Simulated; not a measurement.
# CaNiGe$_{2}$: what the electrons do

Space group Cmcm; computed without spin polarisation. The cell comes from a database of computed structures, not from a measurement.

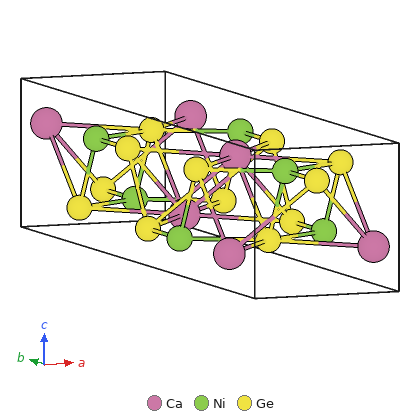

The conventional cell.

```xyz
16
Lattice="4.2125 0.0000 0.0000 0.0000 17.0881 0.0000 0.0000 0.0000 4.0555" Properties=species:S:1:pos:R:3 pbc="T T T"
Ca    0.0000   15.2274    3.0417
Ca    2.1062    6.6833    3.0417
Ca    2.1062   10.4048    1.0139
Ca    0.0000    1.8607    1.0139
Ni    2.1062   14.0360    1.0139
Ni    0.0000    5.4919    1.0139
Ni    0.0000   11.5961    3.0417
Ni    2.1062    3.0521    3.0417
Ge    0.0000   12.8155    1.0139
Ge    2.1062    4.2715    1.0139
Ge    2.1062   12.8166    3.0417
Ge    0.0000    4.2725    3.0417
Ge    0.0000    9.2778    3.0417
Ge    2.1062    0.7338    3.0417
Ge    2.1062   16.3543    1.0139
Ge    0.0000    7.8103    1.0139
```

Level of theory: DFT PBEsol, scalar-relativistic, plane waves, PAW.

Core electrons are frozen (PAW), so the maps are meaningful between the atoms, not at the nuclei.

Part 1: Bonding charge

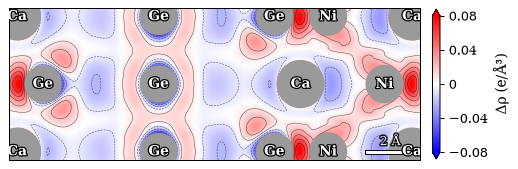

Bonding charge density, ρ(crystal) − Σ ρ(neutral atoms): a map on the (101) plane of the conventional cell, with grey discs over the atomic cores. Cores are masked to 1.0 Å (Ca), 0.8 Å (Ni) and 0.8 Å (Ge).

> Read the map: where is density gained and where lost?

Ge–Ni (2.32 Å): Δρ is +0.08 e/Å³ at the midpoint, where it peaks: a build-up of bond charge. Ge–Ge (2.50 Å): Δρ is +0.08 e/Å³ at the midpoint, where it peaks: a build-up of bond charge (this contact isn't in the plane drawn). Ca–Ge (3.13 Å): Δρ is about zero at the midpoint. Ca–Ni (3.16 Å): Δρ is about zero at the midpoint. Over the whole cell, outside the masked cores, the largest gain, 0.08 e/Å³, lies 1.3 Å from a germanium nucleus, and the largest loss lies at the edge of the masked core of Ge. In all about 0.16 e an atom is rearranged against the free atoms. Bader charges: Ca +1.32, Ni −0.55 and Ge −0.64 to −0.14 e. Among metals such charges hang on how the charge between the atoms is shared out.

Part 2: Change of volume

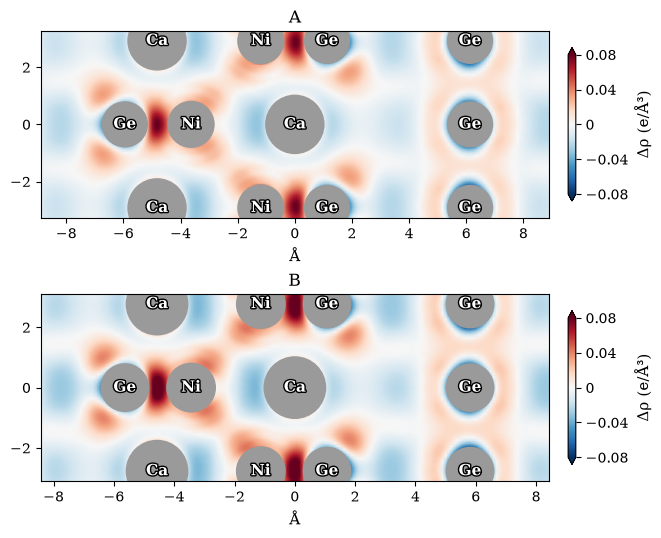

CaNiGe$_{2}$: deformation density on the (101) plane of the conventional cell at two volumes, with the same fractional coordinates and one colour scale. Grey discs cover the cores.

> Which panel is the larger cell, by how much, and what changes?

A is the larger cell: B has 85 % of the volume of A. From A to B, Ge–Ni goes from 2.32 to 2.20 Å, and Δρ at its midpoint from +0.08 to +0.1 e/Å³. From A to B, Ca–Ge goes from 3.13 to 2.97 Å, and Δρ at its midpoint stays at about zero. The pressure is −2 GPa in A and 18 GPa in B. The rearranged charge is 0.16 e an atom in A and 0.16 e in B. The scaled cell isn't relaxed: forces reach 0.4 eV/Å.

Part 3: Moving an atom

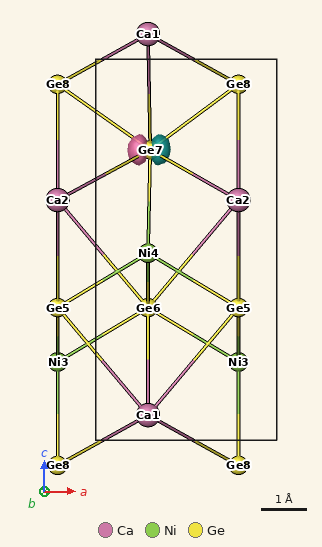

CaNiGe$_{2}$: one atom of the 8-atom cell (and its periodic copies) was moved a little. Density after less density before, teal at +2 and pink at −2 e/Å³, seen along the b axis; cell a = 4.06 Å, b = 4.21 Å, c = 8.80 Å, α = 103.85°, β = 90.00°, γ = 90.00°. The lobes lie largely inside the PAW sphere, where the density is a smoothed one.

> Find the displaced atom and its direction.

Ge7 moved towards the teal lobe, to the right in the picture. In the run the shift was 0.05 Å along [1 0 0] in the axes of the cell drawn.

> What restoring force does the calculation give for this move?

The force on it changes by 0.38 eV/Å along the move, against it: a stiffness of about 7.6 eV/Å² for this sublattice shift.

Part 4: Putting it together

The two pressures give a mean stiffness −ΔP/Δln V of about 121 GPa over this range, with the atoms held at their fractional positions.

Run times: 52 s (base cell), 68 s (scaled cell) and 66 s (moved atom), on 2 threads of Intel(R) Xeon(R) 6975P-C (Granite Rapids) (shared host).
